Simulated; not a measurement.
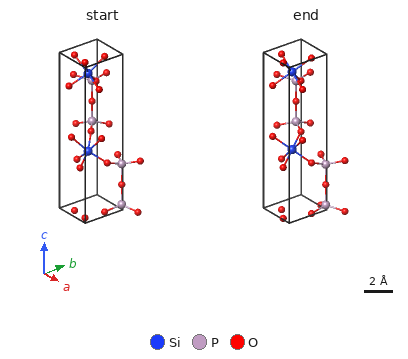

The structure of crystalline SiP2O7 (set up in P6_3) before (left) and after (right) a relaxation, at one scale.

The picture is a ball-and-stick view of the cell of the calculation (origin shifted), seen slightly off an axis.

Computed with DFT, PBE, plane-wave PAW, default files, scalar-relativistic. Settings: plane-wave cutoff 420 eV; k-point mesh 6 × 6 × 2; occupations fermi dirac; smearing width 0.02 eV; no spin polarisation; atoms relaxed in a fixed cell; force threshold 0.02 eV/Å; at most 60 steps.

**What changed between the two?**

After 5 accepted moves (6 points after the start) the energy has fallen by 146 meV per atom. The largest force component goes from 4.1 to 0.016 eV/Å. 1 step only repeated the SCF at the same geometry. The largest moves, 0.43 Å, are those of O atoms. By element the largest moves are O 0.43 Å, Si 0.12 Å, P 0.04 Å. The cell doesn't change. Among the contacts that change: O–Si 1.701 → 1.770 Å, O–P 1.476 → 1.524 Å, O–P 1.525 → 1.558 Å, O–P 1.585 → 1.558 Å. Among the angles between lasting bonds that change: Si–O–P 152.3° → 137.4°, O–Si–O 165.2° → 180.0°, O–Si–O 101.8° → 90.7°. The space group (tolerance 0.01 Å) goes from P6_3 (No. 173) to P6_3/m (No. 176).

The run behind this (20 atoms in its input) took 2 min on one thread of Intel Xeon Platinum 8375C (Ice Lake). Command: `dft run input.yaml --threads 1 --pin off --max-ram 2560MiB --backend cpu --events-out ev --progress --plain --runs-dir out`. The host was shared with other jobs. The program was a development build.
